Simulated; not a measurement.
# Calculations on LiB$_{8}$N$_{8}$

### Relaxation

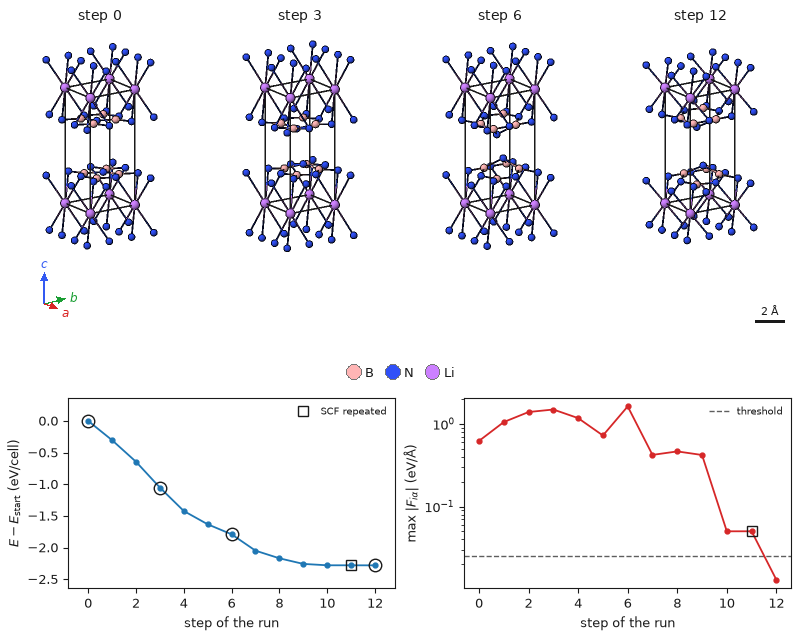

Frames of a relaxation of a defect cell of composition LiB$_{8}$N$_{8}$ (coarse preliminary run), marked on the history of the run. The picture is a ball-and-stick view of the cell of the calculation, seen slightly off an axis.

Case: Li interstitial, charge +0, atoms relaxed at the host's cell.

These are results of DFT PBE, scalar-relativistic, plane waves, PAW, not measurements. Set-up: plane-wave cutoff 420 eV; k-point mesh 1 × 1 × 1; occupations gaussian; smearing width 0.01 eV; collinear spin; atoms relaxed in a fixed cell; force threshold 0.025 eV/Å; at most 45 steps.

> What happens along the run?

After 11 accepted moves (12 points after the start) the energy has fallen by 2.282 eV per cell of the calculation. The largest force component goes from 0.62 to 0.013 eV/Å. 1 step only repeated the SCF at the same geometry. The largest moves, 0.47 Å, are those of N atoms. By element the largest moves are N 0.47 Å, B 0.45 Å. Li stays in place. The cell stays as it was. Among the contacts that change: Li–N 2.541 → 2.238 Å, B–N 1.450 → 1.542 Å, B–N 1.450 → 1.487 Å, B–N 1.450 → 1.455 Å. Among the angles between lasting bonds that change: B–N–B 120.0° → 110.7°, B–N–B 120.0° → 113.5°, N–B–N 120.0° → 114.9°. Cost: 10 s on 4 threads of AMD EPYC 7B13 (Zen 3) (shared host), peak memory 0.45 GiB. From step 0 to 3: N atoms move most (0.58 Å), energy −1.053 eV per cell of the calculation. From step 3 to 6: N atoms move most (0.42 Å), energy −0.738 eV per cell of the calculation. From step 6 to 12: N atoms move most (0.54 Å), energy −0.490 eV per cell of the calculation.

Limits of the set-up: the periodic images lie only 5.0 Å apart, so the values are limited by the cell's size.

### Relaxation

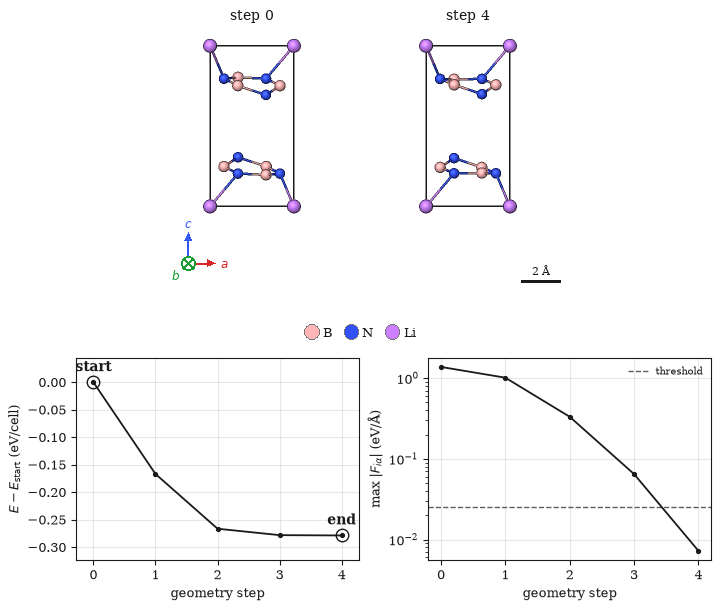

First and last geometry of a relaxation of a defect cell of composition LiB$_{8}$N$_{8}$ (cell charge +1) (coarse preliminary run), with the history of the run. Style: ball-and-stick. Shown: the cell of the calculation, along the b axis.

Case: Li interstitial, charge +1, atoms relaxed at the host's cell.

Theory: DFT PBE, scalar-relativistic, plane waves, PAW. Settings: plane-wave cutoff 420 eV; k-point mesh 1 × 1 × 1; occupations gaussian; smearing width 0.01 eV; no spin polarisation; atoms relaxed in a fixed cell; force threshold 0.025 eV/Å; at most 45 steps.

**Did the run converge, and what did it change?**

It converged. Over 4 geometry steps the energy falls by 0.279 eV per cell of the calculation. Largest force component: 1.4 eV/Å at the start, 0.0073 eV/Å at the end. The largest moves, 0.096 Å, are those of B atoms. By element the largest moves are B 0.096 Å, N 0.044 Å. Li stays in place. The cell stays as it was. Among the contacts that change: B–N 1.542 → 1.519 Å, Li–N 2.238 → 2.250 Å, B–N 1.455 → 1.451 Å. Bond angles that change, for instance: B–N–Li 127.6° → 130.7°, B–N–B 113.5° → 116.5°. Cost: 2.7 s on 4 threads of AMD EPYC 7B13 (Zen 3) (shared host), peak memory 0.42 GiB.

```csv
step,"E − E(0), meV/atom","largest force component, eV/Å"
0,0.00,1.3774
1,-9.81,1.0133
2,-15.67,0.3324
3,-16.35,0.0649
4,-16.39,0.0073
```

Limits of the set-up: the periodic images lie only 5.0 Å apart, so the values are limited by the cell's size; the cell is charged, on a uniform background, and energies carry no finite-size correction.

### Defect

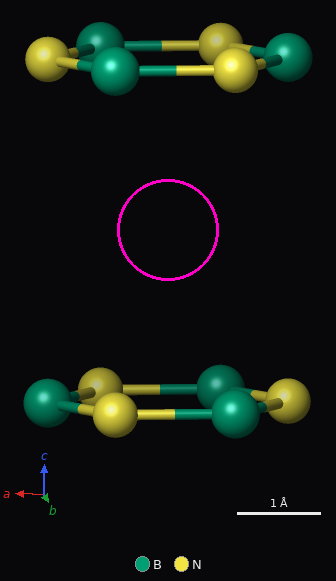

Perfect BN. A ball-and-stick model of the atoms within 3.3 Å of one point, seen from a free direction.

Level of theory: DFT PBE, scalar-relativistic, plane waves, PAW. Set-up: plane-wave cutoff 420 eV; k-point mesh 1 × 1 × 1; occupations gaussian; smearing width 0.01 eV; no spin polarisation. The cell is small and the k-mesh coarse, so the numbers are rough. A uniform background neutralises the charged cell. The axes drawn are those of the host's conventional cell.

An extra lithium atom is put between the host's atoms (an interstitial) at the ringed place, in charge state +1. The supercell has 16 sites, and the atoms are relaxed at the host's cell.

**Predict the relaxed surroundings of the defect.**

The Li atom starts with 6 B at 2.54 Å, 6 N at 2.54 Å around its place and ends with 6 N at 2.25 Å, 6 B at 2.50 Å. Of the host's atoms, a nitrogen atom moves furthest from its site, by 0.42 Å.

The relaxed defect, seen from the same direction:

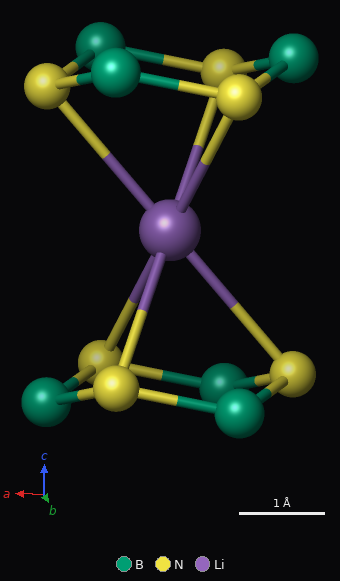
